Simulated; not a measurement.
```
Fe Pt
1.0
     2.61760    0.00000    0.00000
    -1.30880    2.26691    0.00000
     0.00000    0.00000    6.27685
Fe Pt
2 1
Direct
  0.33333 0.66667 0.64454
  0.66667 0.33333 0.35546
  0.00000 0.00000 0.00000
```

Space group P-3m1; a cell that goes back to a database of computed crystals (as listed there, or changed since), not necessarily the ambient phase.

Theory: DFT, PBE, PAW with the program's default frozen-core files, fully relativistic files with spin-orbit coupling.

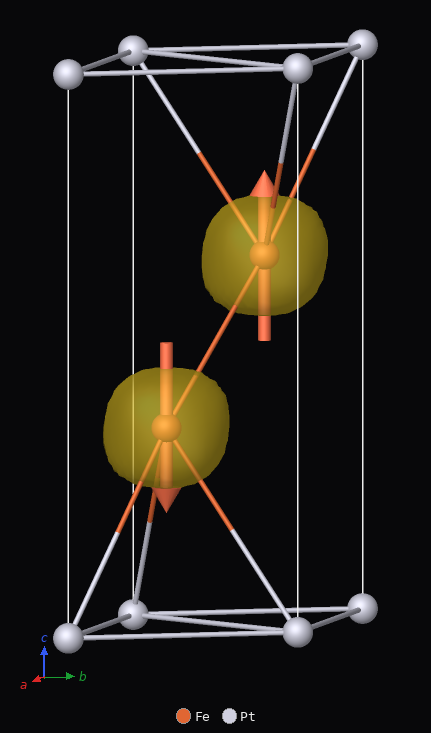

Fe2Pt. Isosurface of the size of the magnetisation density at 0.3 e/Å³ (yellow), with the spin moments of the magnetic sites as arrows; seen slightly off an axis.

In a PAW calculation such maps are meaningful between the atoms, not at the nuclei.

**Describe the magnetic structure.**

Spin moments: Fe 1.8 μB. They are collinear, and cancel (antiferromagnetic), along [0 0 1] of the cell.

The run behind this (3 atoms in its input) took 86 s of wall time on 2 threads of Arm Neoverse V1, with a peak memory of 0.82 GiB. The host was shared, and the program was a development build.
